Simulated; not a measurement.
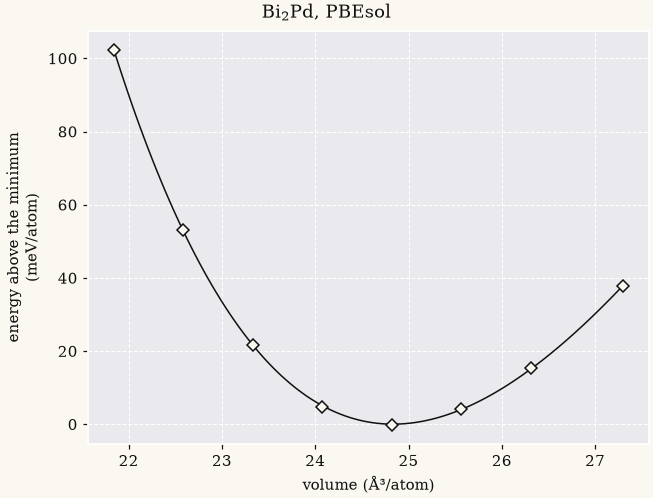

The plot gives the computed energy above the minimum against volume for Bi₂Pd, space group C2/m (No. 12).

Starting cell:
```cif
data_structure
_symmetry_space_group_name_H-M 'P 1'
_symmetry_Int_Tables_number 1
_cell_length_a 6.6859
_cell_length_b 6.6859
_cell_length_c 5.6720
_cell_angle_alpha 102.360
_cell_angle_beta 102.360
_cell_angle_gamma 37.079
_cell_volume 148.92
loop_
_atom_site_label
_atom_site_type_symbol
_atom_site_fract_x
_atom_site_fract_y
_atom_site_fract_z
_atom_site_occupancy
Bi1 Bi 0.15760 0.15760 0.31671 1
Bi2 Bi 0.84240 0.84240 0.68329 1
Bi3 Bi 0.57261 0.57261 0.79263 1
Bi4 Bi 0.42739 0.42739 0.20737 1
Pd1 Pd 0.22369 0.22369 0.83255 1
Pd2 Pd 0.77631 0.77631 0.16745 1
```

Calculation: third-order Birch-Murnaghan fit to density functional energies at scaled volumes of the given relaxed cell, shape and atoms relaxed at each volume (as far as symmetry leaves them free); energies count from the fitted minimum; plane waves with PAW datasets, Γ-centred k mesh. Level: PBEsol, no spin polarisation.

wave cutoff 420 eV; k mesh 10×10×6; occupations Gaussian; smearing width 0.1 eV.

From this curve and the settings, what does the calculation give for the pressure at the same points?

The pressure falls from 12.76 GPa at volume 21.842 Å³/atom to −4.12 GPa at 27.302 Å³/atom, and changes sign near 24.82 Å³/atom.

```json
{"volume (Å³/atom)": "21.842", "pressure (GPa)": "12.76"}
{"volume (Å³/atom)": "22.586", "pressure (GPa)": "8.54"}
{"volume (Å³/atom)": "23.331", "pressure (GPa)": "5.08"}
{"volume (Å³/atom)": "24.075", "pressure (GPa)": "2.25"}
{"volume (Å³/atom)": "24.820", "pressure (GPa)": "-0.01"}
{"volume (Å³/atom)": "25.565", "pressure (GPa)": "-1.75"}
{"volume (Å³/atom)": "26.309", "pressure (GPa)": "-3.03"}
{"volume (Å³/atom)": "27.302", "pressure (GPa)": "-4.12"}
```

Wall-clock times with 6 atoms in the input, where recorded: PBEsol fixed-volume relaxation (7 runs), 79 s to 2.2 min each on 2 threads of Intel Xeon 6975P-C (Granite Rapids); PBEsol cell relaxation, 5.4 min on 2 threads of Arm Neoverse V1. Launch command of the longest: `dft run input.yaml --threads 2 --pin off --max-ram 7168MiB --backend cpu --events-out ev --progress --plain --runs-dir out`. Each time covers all that its run computed. The hosts were shared, and the program was a development build.
